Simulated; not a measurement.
System: CoO.

The calculation's input:

```
crystal:
  lattice:
    - [4.1665245094, 0.0, 0.0]
    - [0.0, -4.1665245094, 0.0]
    - [0.0, 0.0, -4.1665245094]
  atoms:
    - { symbol: Co, position: [0.0, 1.0, 1.0], spin: 2.57 }
    - { symbol: Co, position: [0.5, 0.5, 1.0], spin: 2.57 }
    - { symbol: Co, position: [0.5, 1.0, 0.5], spin: 2.57 }
    - { symbol: Co, position: [0.0, 0.5, 0.5], spin: 2.57 }
    - { symbol: O, position: [0.5, 0.0, 0.0], spin: 0.32 }
    - { symbol: O, position: [0.0, 0.5, 0.0], spin: 0.32 }
    - { symbol: O, position: [0.0, 0.0, 0.5], spin: 0.32 }
    - { symbol: O, position: [0.5, 0.5, 0.5], spin: 0.32 }
basis:
  ecutwfc: 420
kpoints:
  mp_grid: { grid: [8, 8, 8] }
hamiltonian:
  xc: pbesol
scf:
  occupations: { method: gaussian, width: 0.1 }
output:
  forces: true
  stress: true
  eigenvalues: true
  populations: true
  write_density: true
  write_potential: true
  elf: true
  volumetric_format: npy
magnetization:
  spin_polarized: true
relax:
  adjacent_minimum: "off"
  f_tol: 0.015
  max_steps: 60
  cell: { stress_tol: 0.15 }
```

Command:

```sh
dft run input.yaml --threads 1 --pin off --max-ram 2560MiB --backend cpu --events-out ev --progress --plain --runs-dir out
```

Below, planes, directions and counts refer to the conventional cell (a = 4.17 Å, b = 4.17 Å, c = 4.17 Å, α = 90.00°, β = 90.00°, γ = 90.00°).

The fields are those of the run's last geometry, not of the input's.

Space group Fm-3m; a cell that goes back to a database of computed crystals (as listed there, or changed since), not necessarily the ambient phase; spin-polarised.

Method: DFT PBEsol, scalar-relativistic, plane waves, PAW.

What will maps of the valence pseudo-density, electron localisation function and spin density show?

Answer. Co–O (2.09 Å): ρ is about 0.48 e/Å³ halfway; the ELF peaks at about 0.80 in the valence shell of O, 0.6 Å from its nucleus, and is about 0.15 at the midpoint; no localised pair shows between them.
The largest spin moments sit on Co: +2.4 μB (×4) in one cell of 8 atoms, with smaller moments on O (up to +0.31 μB): parallel main moments (a ferromagnetic arrangement) in this solution. The cell of the calculation (8 atoms) carries 11.2 μB of net spin moment.

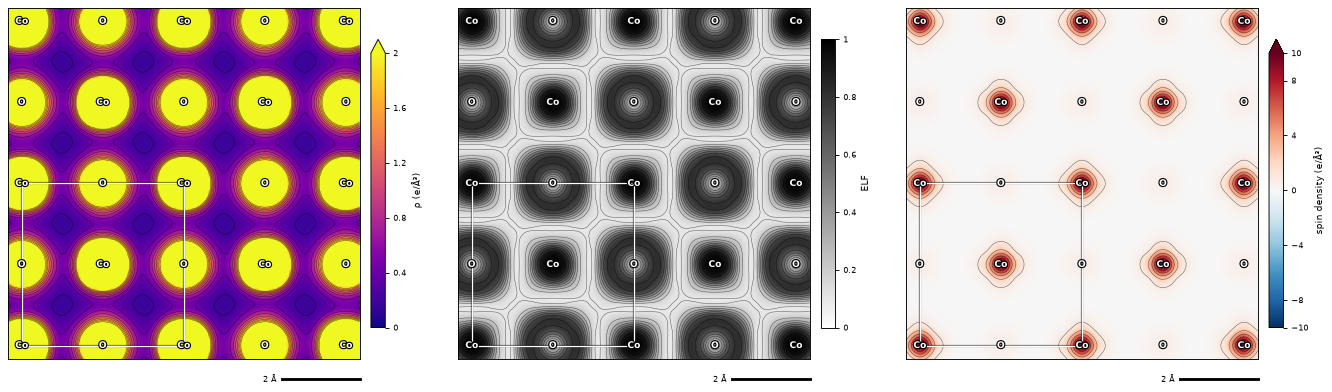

Computed valence pseudo-density, electron localisation function and spin density on the (001) plane of the conventional cell, in this order. 

Core electrons are frozen (PAW), and the valence fields are smoothed inside the atomic spheres.

Cost: the PBEsol cell relaxation behind this (8 atoms in its input) took 1.8 min (wall time) on one thread of Intel Xeon Platinum 8488C (Sapphire Rapids), with a peak memory of 0.58 GiB. The host was shared, and the program was a development build.
